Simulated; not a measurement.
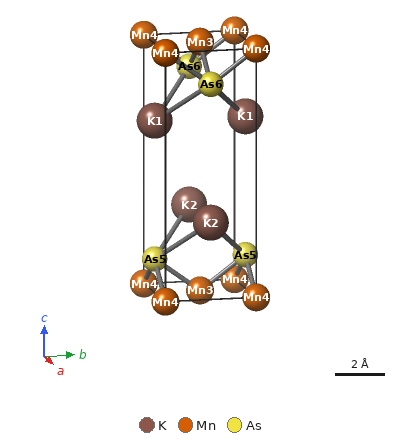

Figure 1. The structure (ball-and-stick view of the cell of the calculation, seen slightly off an axis; atoms are numbered from 1 in the order of the input).

**Run report: KMnAs, single-point calculation**

The run: single-point calculation of KMnAs (6 atoms in the cell). Method and program: DFT, PBE, plane waves, PAW, spin-polarised.

The structure derives from a Materials Project entry. Figures and captions count atoms from 1; the log counts them from 0 in places.

## Log
```
Engine: dft, aarch64-unknown-linux-gnu
Pseudopotentials: kind: paw
Pseudopotential: K, paw, valence charge 9, recommended cutoff 420 eV (normal), K.paw
Pseudopotential: Mn, paw, valence charge 15, recommended cutoff 420 eV (normal), Mn.paw
Pseudopotential: As, paw, valence charge 15, recommended cutoff 420 eV (normal), As.paw
Functional definition: PBE
  parameter kappa = 0.804
  parameter beta = 0.06672455060314922
  exchange = pbe_x(kappa = kappa, mu = beta*pi^2/3)
  correlation = pbe_c(beta = beta)
Crystal: 6 atoms, lattice volume = 158.951 Å³
Basis set: ecut = 420 eV, 3107 PW (Γ), exchange–correlation on 54×54×144 points (8 copies of the dense FFT grid, shifted against one another)
Bands: 50, of which v1, the nominal top of the filled ones, is band 39 counted from 1 (38 counted from 0)
Symmetry: 16 space group operations
Space group: P4/nmm (ITA 129), of the structure as read, at distance tolerance 5.4e-5 Å
Magnetic group: BNS 129.411 (UNI 1071), of the structure as read, at distance tolerance 5.4e-5 Å
k-points: 60 of 384
Non-local potential: K, projectors of the file, l = 0: 3, l = 1: 2, l = 2: 2
Non-local potential: Mn, projectors of the file, l = 0: 3, l = 1: 2, l = 2: 3, l = 3: 1
Non-local potential: As, projectors of the file, l = 0: 2, l = 1: 2, l = 2: 3, l = 3: 1
PAW form: soft (Blöchl's): semilocal exchange-correlation on the pseudo side does not see the compensation charge
PAW one-centre angular grid: K, 110 points (default); XC on 64 Gauss nodes
PAW one-centre angular grid: Mn, 590 points (default); XC on 64 Gauss nodes
PAW one-centre angular grid: As, 590 points (default); XC on 64 Gauss nodes
Initial density: superposition of atomic densities (chi_scale 0.1, normalization cell, long waves 7 % of neutral atoms (reshape's long-wave potential 1.07 eV rms, cloud 3.22 Å wide))
Starting moments: Σ|m| = 4.46 μB on 2 of 6 sites
Initial wavefunctions: pseudopotential atomic-orbital guess
Functional: x = pbe(κ = 0.804, μ = 0.2195149727645171), c = pbe(β = 0.06672455060314922)
SCF iter   1: F=—  HF=-20587.857368 eV  |F-HF|=—  |Δ(HF+E_count)|=         —  Δρ=3.84e-2 (↑2.36e-2 ↓3.84e-2)  dr2=2.59e1  dr2_m=4.97e-1  M=4.707 μB ∫|m|=5.366 μB  β_m=0.90  ethr=3.10e-3  ⟨swp⟩=8.8  Hψ=23810  notcnv=0
Mixer restart at iter 1: flushing history
preconditioner: auto → none  [metal: Δε(μ)=0.004 eV  Ē_g=9.958 eV  σ=0.100 eV  W_gap=0.02  n_scr=48 (ndim 8)  ℏωp=18.2 eV  f_vac=0.209  D(μ)=3.50/eV (n_scr^D=18)  sad-step TF]
SCF iter   2: F=—  HF=-20585.343591 eV  |F-HF|=—  |Δ(HF+E_count)|=    2.51e0  Δρ=4.03e-2 (↑4.03e-2 ↓1.02e-2)  dr2=4.15e0  dr2_m=5.45e-1  M=5.309 μB ∫|m|=6.034 μB  β_m=0.58  ethr=3.10e-3  ⟨swp⟩=3.6  Hψ=13129  notcnv=0  defer=487
SCF iter   3: F=—  HF=-20588.529437 eV  |F-HF|=—  |Δ(HF+E_count)|=    3.19e0  Δρ=3.24e-2 (↑3.24e-2 ↓1.81e-2)  dr2=1.11e1  dr2_m=6.73e-1  M=4.265 μB ∫|m|=4.707 μB  β_m=0.60  ethr=3.10e-3  ⟨swp⟩=5.0  Hψ=14414  notcnv=0  defer=440
SCF iter   4: F=—  HF=-20586.045289 eV  |F-HF|=—  |Δ(HF+E_count)|=    2.48e0  Δρ=8.07e-3 (↑3.57e-3 ↓8.07e-3)  dr2=4.93e-1  dr2_m=2.04e-2  M=4.624 μB ∫|m|=5.173 μB  β_m=0.80  ethr=3.10e-3  ⟨swp⟩=3.6  Hψ=10808  notcnv=0  defer=493
SCF iter   5: F=—  HF=-20586.938267 eV  |F-HF|=—  |Δ(HF+E_count)|=   8.93e-1  Δρ=4.27e-3 (↑3.01e-3 ↓4.27e-3)  dr2=4.27e-2  dr2_m=1.48e-2  M=4.380 μB ∫|m|=5.008 μB  β_m=0.78  ethr=6.32e-4  ⟨swp⟩=3.9  Hψ=11310  notcnv=0  defer=488
SCF iter   6: F=—  HF=-20587.124835 eV  |F-HF|=—  |Δ(HF+E_count)|=         —  Δρ=5.48e-3 (↑1.54e-3 ↓5.48e-3)  dr2=3.00e-1  dr2_m=7.47e-3  M=4.239 μB ∫|m|=4.885 μB  β_m=0.78  ethr=5.47e-5  ⟨swp⟩=2.2  Hψ=11431  notcnv=0  defer=485
SCF iter   7: F=—  HF=-20587.228147 eV  |F-HF|=—  |Δ(HF+E_count)|=   1.03e-1  Δρ=1.29e-3 (↑1.29e-3 ↓1.05e-3)  dr2=3.01e-2  dr2_m=1.10e-3  M=4.117 μB ∫|m|=4.789 μB  β_m=0.72  ethr=5.47e-5  ⟨swp⟩=3.0  Hψ=12420  notcnv=0  defer=486
SCF iter   8: F=—  HF=-20587.221789 eV  |F-HF|=—  |Δ(HF+E_count)|=   6.36e-3  Δρ=4.92e-4 (↑4.92e-4 ↓4.83e-4)  dr2=3.75e-3  dr2_m=2.08e-5  M=4.147 μB ∫|m|=4.821 μB  β_m=0.72  ethr=3.86e-5  ⟨swp⟩=2.3  Hψ=8786  notcnv=0  defer=469
SCF iter   9: F=—  HF=-20587.229827 eV  |F-HF|=—  |Δ(HF+E_count)|=   8.04e-3  Δρ=2.00e-4 (↑2.00e-4 ↓1.70e-4)  dr2=2.10e-4  dr2_m=2.91e-5  M=4.121 μB ∫|m|=4.806 μB  β_m=0.64  ethr=4.81e-6  ⟨swp⟩=2.9  Hψ=11942  notcnv=0  defer=464
SCF iter  10: F=—  HF=-20587.230619 eV  |F-HF|=—  |Δ(HF+E_count)|=   7.92e-4  Δρ=3.13e-4 (↑8.33e-5 ↓3.13e-4)  dr2=3.04e-4  dr2_m=5.31e-5  M=4.107 μB ∫|m|=4.796 μB  β_m=0.64  ethr=2.69e-7  ⟨swp⟩=2.1  Hψ=7835  notcnv=0  defer=464
SCF iter  11: F=—  HF=-20587.231038 eV  |F-HF|=—  |Δ(HF+E_count)|=   4.18e-4  Δρ=1.11e-4 (↑7.72e-5 ↓1.11e-4)  dr2=1.17e-4  dr2_m=7.96e-6  M=4.088 μB ∫|m|=4.782 μB  β_m=0.57  ethr=2.69e-7  ⟨swp⟩=2.8  Hψ=11115  notcnv=0  defer=470
SCF iter  12: F=—  HF=-20587.231054 eV  |F-HF|=—  |Δ(HF+E_count)|=   1.62e-5  Δρ=3.44e-5 (↑2.99e-5 ↓3.44e-5)  dr2=2.07e-5  dr2_m=1.55e-7  M=4.092 μB ∫|m|=4.785 μB  β_m=0.66  ethr=1.50e-7  ⟨swp⟩=2.0  Hψ=7580  notcnv=0  defer=470
SCF iter  13: F=—  HF=-20587.231066 eV  |F-HF|=—  |Δ(HF+E_count)|=   1.19e-5  Δρ=1.12e-5 (↑8.42e-6 ↓1.12e-5)  dr2=1.11e-6  dr2_m=3.18e-8  M=4.093 μB ∫|m|=4.786 μB  β_m=0.74  ethr=2.65e-8  ⟨swp⟩=2.0  Hψ=7329  notcnv=0  defer=470
SCF iter  14: F=—  HF=-20587.231067 eV  |F-HF|=—  |Δ(HF+E_count)|=   1.38e-6  Δρ=2.50e-6 (↑2.25e-6 ↓2.50e-6)  dr2=3.96e-9  dr2_m=7.79e-9  M=4.094 μB ∫|m|=4.786 μB  β_m=0.87  ethr=1.42e-9  ⟨swp⟩=2.0  Hψ=7525  notcnv=0  defer=470
SCF iter  15: F=—  HF=-20587.231067 eV  |F-HF|=—  |Δ(HF+E_count)|=   1.44e-7  Δρ=2.33e-6 (↑2.33e-6 ↓1.87e-6)  dr2=1.84e-8  dr2_m=2.00e-9  M=4.094 μB ∫|m|=4.786 μB  β_m=0.87  ethr=5.08e-12  ⟨swp⟩=3.0  Hψ=11410  notcnv=0  defer=470
SCF iter  16: F=-20587.231067 eV  HF=-20587.231067 eV  |F-HF|=3.75e-9  |Δ(HF+E_count)|=   5.45e-8  Δρ=1.67e-6 (↑8.23e-7 ↓1.67e-6)  dr2=1.19e-8  dr2_m=1.22e-9  M=4.094 μB ∫|m|=4.787 μB  ethr=5.08e-12  ⟨swp⟩=9.4  Hψ=25752  notcnv=0
SCF 1 converged in 16 iterations: F = -20587.231067 eV  dr2 = 1.19e-8
  greatest PAW one-centre occupation: 1.000 electrons in one spin orbital (limit 2), on the Mn atom at site 3 (counted from 0), in its partial waves of l = 1
```

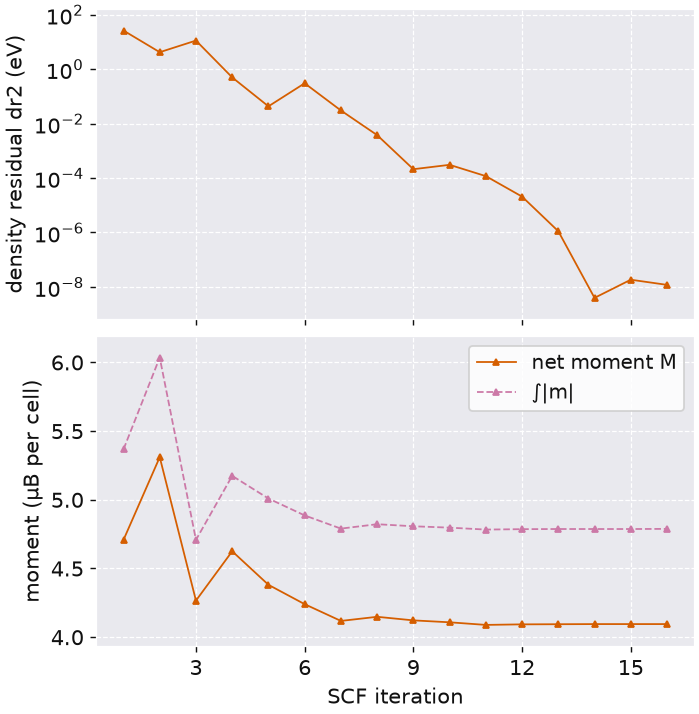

Figure 2. Convergence of the self-consistent field: density residual dr2 and magnetic moment against the SCF iteration. The residual falls unevenly and jumps up by a factor of two or more 3 times on the way down. The net moment goes from 4.7 to 4.1 μB per cell.

```
WARN: an SCF from antiferromagnetic starting moments (0.00, 0.00, -2.23, 2.23, 0.00, 0.00 Bohr magnetons, atom by atom) was not made, by what the run has read of turns of its moments that order reads lower: the deck asks for what bars it, or types moments that do (magnetization.spin_polarized, in the input reference, names some of the keys), or the run goes by scf.lower_state_search: light, the default, which as a rule tries one only behind a close that has lost an order of both signs, or on which an open d or half-filled 4f shell of a PAW file has lost a moment that was set nearer to Hund's than to what is left; or, under a Hubbard U, one that names an f shell that the input leaves bare beside given moments, or a larger moment for a shell of low spin that is given one. standard, with a start from the atoms, tries one behind each close (in a relaxation, ahead of its steps or at their end). To set out from that order, type those moments (crystal.atoms[].spin; where shells were raised to Hund's moment, beside crystal.symmetry.detect: false) under scf.lower_state_search: light. The bands of the close that named these starting moments, or of the one ahead of a search that led to it (under cold or Methfessel-Paxton smearing those of the Gaussian ahead of it) read a cost of -52.56 meV for the turn to them, carried on from a small turn (-52.56 by the pairs of d shells alone)
SCF converged after 16 iterations
Magnetization: 4.0941 μB (41.0471 up, 36.9529 down)
Absolute magnetization: 4.7841 μB (∫|ρ↑−ρ↓|, with the PAW one-centre terms)
Spin contamination: 0.1955 ħ² per cell (⟨S²⟩ above its minimum at these occupations)
Per-site moments (μB) at R_I (Å): [(0.0006650657811014928, 1.3615276408145616), (0.0006650657811014597, 1.3615276408145613), (2.020521519336296, 0.9930711315711565), (2.020521519336296, 0.9930711315711565), (-0.09255385563367415, 0.9930711315711566), (-0.09255385563367347, 0.9930711315711565)]
Free energy (F): -20587.231067 eV
Harris-Foulkes:  -20587.231067 eV  (|F-HF|=3.75e-9)
Internal energy: -20587.206413 eV  (E = F + TS)
E sigma→0 (E₀):  -20587.218740 eV
Entropy (-TS):   -0.024654 eV (-4.109 meV/atom)
Fermi energy:    7.642449 eV
--- Per-component energies (eV) ---
  E_band       = -1402.103052
  E_kinetic    = 1329.496960
  E_local      = -20161.699761  (includes V_loc(G=0)·N_el)
  E_nonlocal   = -829.759161
  E_hartree    = 9618.424275
  E_xc         = -657.309277
  E_vxc        = -781.045070  (∫ρ·V_xc dr)
  E_paw        = -7836.967764  (= ΣΔE_a)
  E_vpaw       = -195.960059  (= ΣTr[D̂ρ^β])
  E_aug_tail   = -0.000008  (compensation charges beyond the density's cutoff)
  E_ewald      = -2049.391677
  E_smearing   = -0.024654  (= −TS)
  E_closure    = -0.000000  (closes the sum)
  Σ components = -20587.231067   (vs F -20587.231067, Δ=0.00e0)
--- Forces (eV/Å), atoms counted from 1 ---
  atom   1  K      0.00000000     0.00000000     0.00527720
  atom   2  K      0.00000000     0.00000000    -0.00527720
  atom   3  Mn    -0.00000000     0.00000000     0.00000000
  atom   4  Mn     0.00000000     0.00000000     0.00000000
  atom   5  As    -0.00000000     0.00000000     0.00680060
  atom   6  As    -0.00000000     0.00000000    -0.00680060
  max |Σ_I F_I| component: 5.42e-20 eV/Å
--- Stress (GPa, compression-positive) ---
        0.495057       0.000000       0.000000
        0.000000       0.495057       0.000000
        0.000000       0.000000       0.431471
  P = ⅓ Tr σ = 0.4739 GPa (4.739 kbar)
--- Band table (eV; the first three rows and the last of 120) ---
  k-point 0 ↑: bands = ["-72.5910", "-72.5618", "-41.4222", "-41.3914", "-41.3717", "-41.3717", "-41.2401", "-41.2401", "-27.6754", "-27.6736", "-27.6736", "-27.6730", "-27.6730", "-27.6729", "-27.6600", "-27.6600", "-27.6586", "-27.6578", "-23.6767", "-23.6750", "-7.2476", "-7.1958", "-7.1095", "-7.1095", "-7.1052", "-7.1052", "-4.3191", "-3.2614", "2.7731", "3.0960", "3.9506", "3.9506", "4.8286", "5.3102", "5.3102", "6.0261", "6.1537", "6.7910", "7.1921", "7.3490", "7.3611", "7.3611", "8.0607", "10.0088", "10.0088", "10.9754", "10.9992", "11.3060", "11.4231", "11.9054"]
  k-point 1 ↑: bands = ["-72.5910", "-72.5618", "-41.4222", "-41.3914", "-41.3717", "-41.3717", "-41.2401", "-41.2401", "-27.6754", "-27.6736", "-27.6736", "-27.6730", "-27.6730", "-27.6729", "-27.6600", "-27.6600", "-27.6586", "-27.6578", "-23.6767", "-23.6750", "-7.2446", "-7.1989", "-7.1095", "-7.1095", "-7.1052", "-7.1052", "-4.3181", "-3.2623", "2.7799", "3.0887", "3.9506", "3.9506", "4.8286", "5.3102", "5.3102", "6.0593", "6.1537", "6.7910", "6.8774", "7.3612", "7.3612", "7.7241", "8.0607", "10.0086", "10.0086", "10.6957", "10.8844", "11.0966", "11.8331", "11.9551"]
  k-point 2 ↑: bands = ["-72.5910", "-72.5618", "-41.4222", "-41.3914", "-41.3717", "-41.3717", "-41.2401", "-41.2401", "-27.6754", "-27.6736", "-27.6736", "-27.6731", "-27.6731", "-27.6729", "-27.6600", "-27.6600", "-27.6586", "-27.6578", "-23.6767", "-23.6751", "-7.2368", "-7.2070", "-7.1096", "-7.1096", "-7.1052", "-7.1052", "-4.3163", "-3.2643", "2.7948", "3.0731", "3.9506", "3.9506", "4.8286", "5.3102", "5.3102", "6.1539", "6.1595", "6.5674", "6.7910", "7.3613", "7.3613", "8.0606", "8.1778", "10.0082", "10.0082", "10.0751", "10.8135", "11.1805", "11.9102", "12.0576"]
  k-point 59 ↓: bands = ["-70.3120", "-70.3120", "-39.2584", "-39.2584", "-39.0792", "-39.0792", "-39.0339", "-39.0339", "-27.6938", "-27.6938", "-27.6932", "-27.6932", "-27.6913", "-27.6913", "-27.6858", "-27.6858", "-27.6765", "-27.6765", "-23.6425", "-23.6425", "-7.3154", "-7.3154", "-7.3072", "-7.3072", "-7.1183", "-7.1183", "-2.9992", "-2.9992", "2.9140", "2.9140", "4.8325", "4.8325", "5.2254", "5.2254", "6.6125", "6.6125", "6.7898", "6.7898", "8.4485", "8.4485", "8.6563", "8.6563", "9.7722", "9.7722", "10.7186", "10.7186", "10.8588", "10.8588", "12.4315", "12.4315"]
```

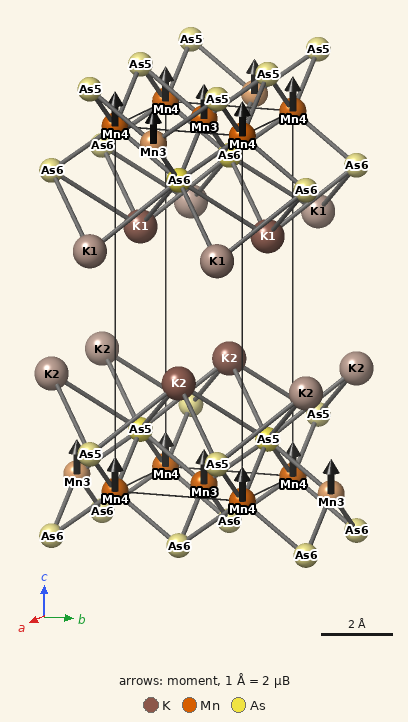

Figure 3. Magnetic moments of the sites as black arrows (ball-and-stick view of the cell of the calculation, seen slightly off an axis; neighbours outside the cell are drawn fainter; atoms are numbered from 1 in the order of the input); small moments hardly show. The run is collinear, so the axis drawn is arbitrary. Site moments: Mn3, Mn4 (2.02 μB); As5, As6 (−0.09 μB). They are counted near the atoms and needn't add up to the moment of the cell.

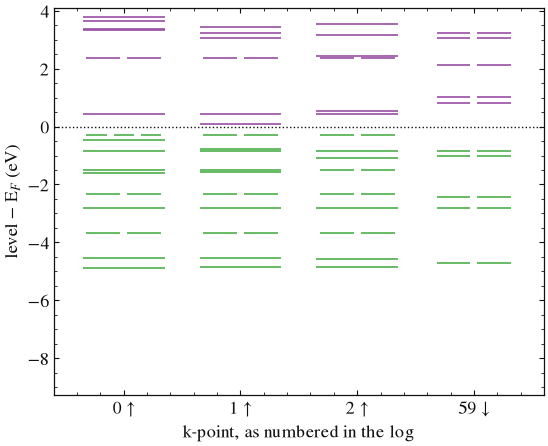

Figure 4. Kohn–Sham levels near the Fermi level (dotted) at the few k-points that the log prints; levels within 0.02 eV of each other stand side by side. The system is metallic on the full mesh.

This output came from the following input.

## Input
```yaml
crystal:
  lattice:
    - [3.8796476743, 0.0, 0.0]
    - [0.0, 3.8796476743, 0.0]
    - [0.0, 0.0, 10.5603899029]
  atoms:
    - { symbol: K, position: [0.5, 0.0, 0.6911887922] }
    - { symbol: K, position: [0.0, 0.5, 0.3088112078] }
    - { symbol: Mn, position: [0.5, 0.5, 0.0], spin: 2.23 }
    - { symbol: Mn, position: [0.0, 0.0, 0.0], spin: 2.23 }
    - { symbol: As, position: [0.5, 0.0, 0.1350129606] }
    - { symbol: As, position: [0.0, 0.5, 0.8649870394] }
basis:
  ecutwfc: 420
kpoints:
  mp_grid: { grid: [8, 8, 6] }
hamiltonian:
  xc: pbe
scf:
  occupations: { method: gaussian, width: 0.1 }
  mixing: { algorithm: msr1, beta: 0.9, ndim: 8 }
output:
  forces: true
  eigenvalues: true
  stress: true
magnetization:
  spin_polarized: true
```

Run as:
```bash
dft run input.yaml --threads 2 --pin off --max-ram 5120MiB --backend cpu --events-out ev --progress --plain --runs-dir out
```

## Results in brief

```json
{"quantity": "outcome", "value": "converged"}
{"quantity": "space group (tolerance 0.01 Å)", "value": "P4/nmm (129)"}
{"quantity": "electrons treated", "value": "78"}
{"quantity": "free energy", "value": "−20587.2311 eV"}
{"quantity": "Fermi energy", "value": "7.642 eV"}
{"quantity": "gap on the k-point mesh", "value": "none (metallic)"}
{"quantity": "net moment of the cell", "value": "4.09 μB"}
{"quantity": "integrated absolute moment", "value": "4.78 μB"}
{"quantity": "pressure", "value": "0.47 GPa"}
{"quantity": "largest force (length of the vector)", "value": "0.007 eV/Å"}
{"quantity": "hardware", "value": "2 threads of Arm Neoverse V1, 24 GiB of memory available, shared host"}
{"quantity": "wall time", "value": "59 s (CPU time 1.9 min)"}
{"quantity": "peak memory", "value": "0.89 GiB"}
```

## Notes

Settings chosen away from the usual ones: scf.mixing.algorithm set to msr1; scf.mixing.beta set to 0.9; scf.mixing.ndim set to 8. The electronic state found may not be the lowest one. The program warns: another magnetic order may lie lower; the state was not tested for a lower one.
